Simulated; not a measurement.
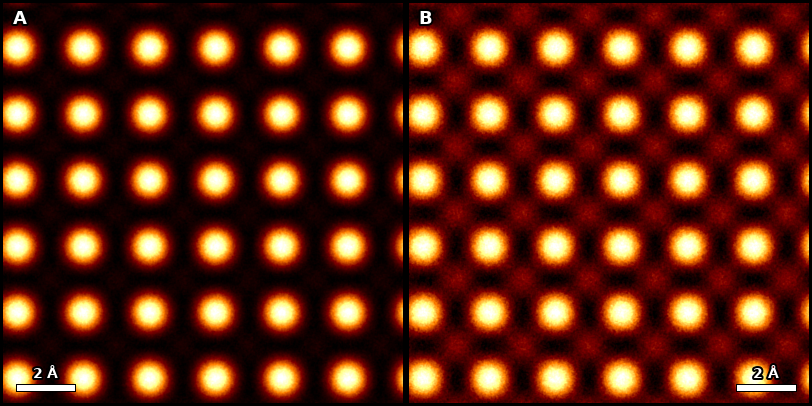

Two simulated images of the same area of ZnO (F-43m, No. 216) along [001], with a probe of 1.05 Å. One is incoherent Z contrast (Z^1.7 per atom), the other the projected potential of neutral atoms blurred by the probe (iDPC-like, thin sample). Brightness is counted from the darkest point of the image. Shot noise was added. Atomic positions: a calculation's input that goes back to an entry of the Crystallography Open Database (an earlier step may have relaxed or displaced it).

Which panel is which, and how can one tell?

Answer. A is the Z-contrast image and B the potential image. The columns of 1 O per repeat reach about 4 % of the brightest peak (1 Zn) in A but about 25 % in B, mainly since the potential grows much more slowly with atomic number. The O columns show clearly in B alone.

Time and hardware: the LDA single point behind this (2 atoms in its input) needed 1.4 s of wall time on one thread (processor not recorded). The program was a development build.
